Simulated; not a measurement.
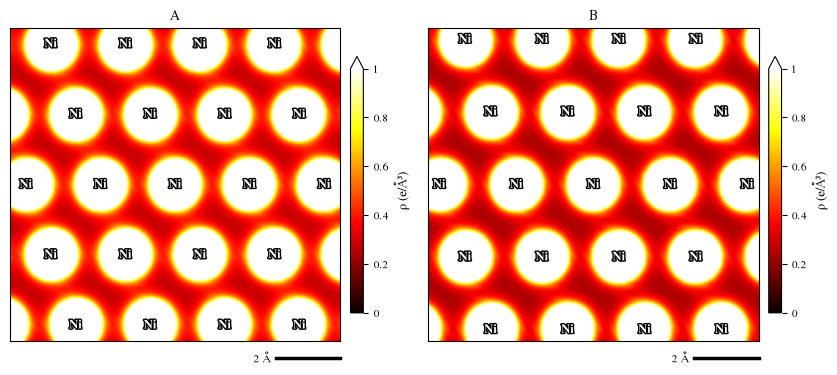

Ni. The valence electron density of two cells that differ in size, on the (100) plane of each (indices in the axes of the calculation cell), at one length scale and on one colour scale; one has 9.6 and the other 10.6 Å³ an atom.

Method: DFT r2SCAN, scalar-relativistic, plane waves, PAW.

The density is the valence pseudo-density of a PAW calculation; it isn't the true density close to the nuclei.

The larger cell:

```
Ni
1.0
    -1.38304    1.38304    1.38304
     1.38304   -1.38304    1.38304
     1.38304    1.38304   -1.38304
Ni
1
Direct
  0.00000 0.00000 0.00000
```

The smaller cell: a = 2.321 Å, b = 2.321 Å, c = 2.321 Å, α = 109.47°, β = 109.47°, γ = 109.47°.

Which is the denser cell? Describe the effect of the change.

Panel A is the smaller cell, by 9 % in volume. From the larger cell to the smaller, the shortest Ni–Ni contact goes from 2.40 to 2.32 Å, and the density at its midpoint from 0.33 to 0.4 e/Å³; the pressure goes from 0.0 to 25 GPa.

Wall-clock times: r2SCAN single point, 56 s on one thread of Intel Xeon at 2.5 GHz (Skylake/Cascade Lake); r2SCAN cell relaxation, 3.6 min on one thread of AMD EPYC (Zen 3). The times give a sense of scale, and aren't a controlled comparison. The hosts were shared with other jobs. The program was a development build.
